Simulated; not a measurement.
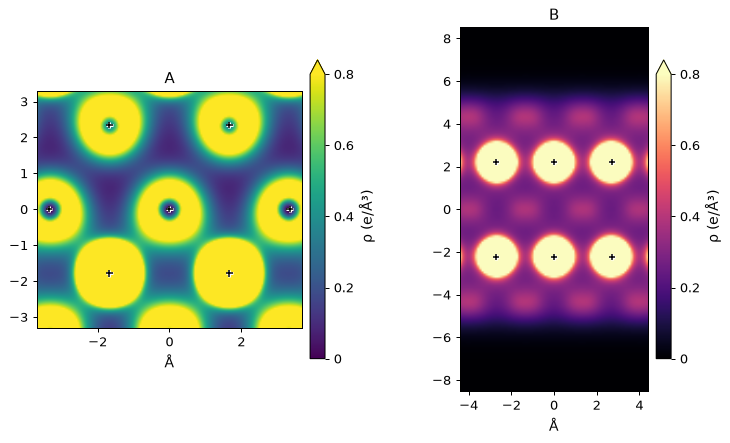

The valence electron density of 2 systems, each on a plane through atoms (crosses mark nuclei in the plane).

All numbers below come from an electronic-structure code, DFT PBEsol, scalar-relativistic, plane waves, PAW.

System 1: Mo (slab), the (100) plane of the calculation cell, a cut from vacuum to vacuum. Computed without spin polarisation.

```xyz
5
Lattice="2.7101 0.0000 0.0000 -0.9034 2.5551 0.0000 0.0000 0.0000 23.8510" Properties=species:S:1:pos:R:3 pbc="T T T"
Mo    0.9034    1.2775    7.5934
Mo    0.0000    0.0000    9.7014
Mo    0.9034    1.2775   11.9255
Mo    0.0000    0.0000   14.1496
Mo    0.9034    1.2775   16.2576
```

System 2: HfS2, the (011) plane of the conventional cell. Space group P-3m1; a cell that goes back to a database of computed crystals (as listed there, or changed since), not necessarily the ambient phase; computed pressure about 20 GPa in this cell.

### Which map belongs to which system?

Panel A is system 2, HfS2: the plane holds Hf and S. Hf–S (2.45 Å): the density is about 0.54 e/Å³ at the midpoint. Panel B is system 1, Mo: the plane holds Mo. Mo–Mo (2.71 Å): the density is about 0.38 e/Å³ at the midpoint.

Wall time of the runs: PBEsol cell relaxation (3 atoms), 18 s on one thread of Intel Xeon Platinum 8488C (Sapphire Rapids); PBEsol relaxation (5 atoms), 5.5 min on one thread of AMD EPYC 7R43 (Zen 3). This isn't a like-for-like benchmark. The hosts were shared with other jobs. The program was a development build.
